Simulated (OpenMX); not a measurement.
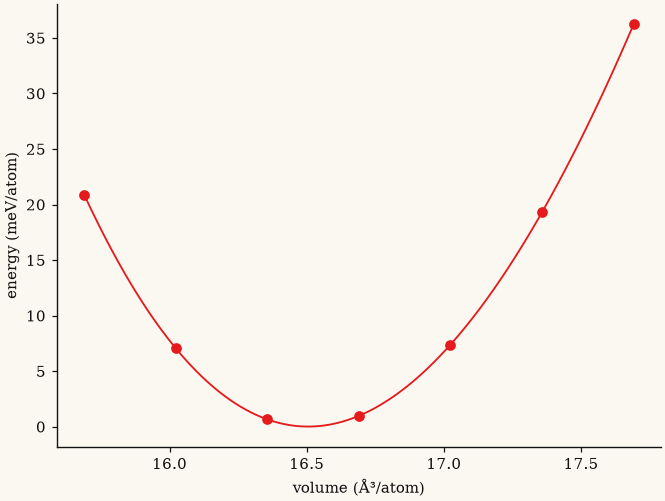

The figure shows the energy against volume for SiO₂, space group P2_1 (No. 4).

Structure:
```
Si O
1.0
     5.18680    0.00000    0.00000
     0.00000    8.46472    0.00000
    -2.55106    0.00000    4.56164
Si O
4 8
Direct
  0.71090 0.56358 0.31432
  0.28910 0.06358 0.68568
  0.37758 0.43879 0.64761
  0.62242 0.93879 0.35239
  0.66648 0.75114 0.33402
  0.43629 0.96511 0.52376
  0.55918 0.51224 0.97359
  0.33352 0.25114 0.66598
  0.56371 0.46511 0.47624
  0.44082 0.01224 0.02641
  0.06137 0.52664 0.47094
  0.93863 0.02664 0.52906
```

Method: DFT in numerical atomic orbitals with pseudopotentials, no spin polarisation; energies at scaled volumes of the given cell, shape and fractions fixed, counted from the fit's minimum, third-order Birch-Murnaghan fit (OpenMX 3.8.5). Level: LDA.

k mesh 7×3×7; occupations Fermi–Dirac; smearing width 0.05 eV; potentials OpenMX 2013 LDA set; program settings basis standard, basis files Si Si7.0-s2p2d1, basis files O O6.0-s2p2d1, grid cutoff 5442.28 eV, grid points 54-100-54.

> Give the fitted equation-of-state parameters.

A third-order Birch–Murnaghan fit gives V0 = 16.50 Å³/atom, B0 = 152 GPa and B′ = 3.9.

Keep in mind: the atomic fractions, and in a volume scan the shape, are frozen while scaling, which makes layered, chain and framework solids too stiff.

Time and hardware: 7 of the runs behind this (LDA single point; inputs of 12 atoms) took 3.9 to 6.5 min of wall time each (median 4.4 min), on one thread of Intel Xeon Platinum 8488C (Sapphire Rapids). Launch command: `openmx SiO2.dat -nt 1 > SiO2.std`. The hosts were shared with other jobs, which can slow a run.
